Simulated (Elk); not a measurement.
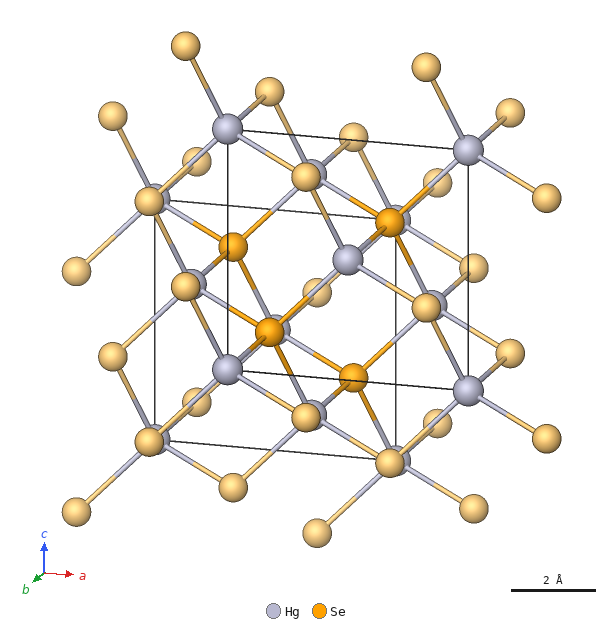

A ball-and-stick rendering, viewed from a general direction. The wireframe shows the conventional unit cell. Atoms of adjacent cells appear where they bond to atoms in the box, in fainter colours.

- The structure is one of HgSe.
- The symmetry is that of F-43m (No. 216), on a face-centred cubic lattice.
- In terms of structure types, this is zinc blende (sphalerite type).
- It has 8 atoms to the cell (4 Hg, 4 Se).
- Each Hg atom is coordinated by four Se in a tetrahedral arrangement at about 2.6 Å. Se bonds to four Hg in a tetrahedral arrangement at about 2.6 Å.
- The bonds build a three-dimensional framework.

Starting structure: a structure as deposited in the Crystallography Open Database. The cell was then strained or its atoms displaced on purpose. A calculation with Elk used it as input.

The Elk run behind this (2 atoms in its input) took 48 s (wall time) on one thread of Intel Xeon 6975P-C (Granite Rapids). Launch command: `OMP_NUM_THREADS=1 elk`. The host was shared, so the time is rough.
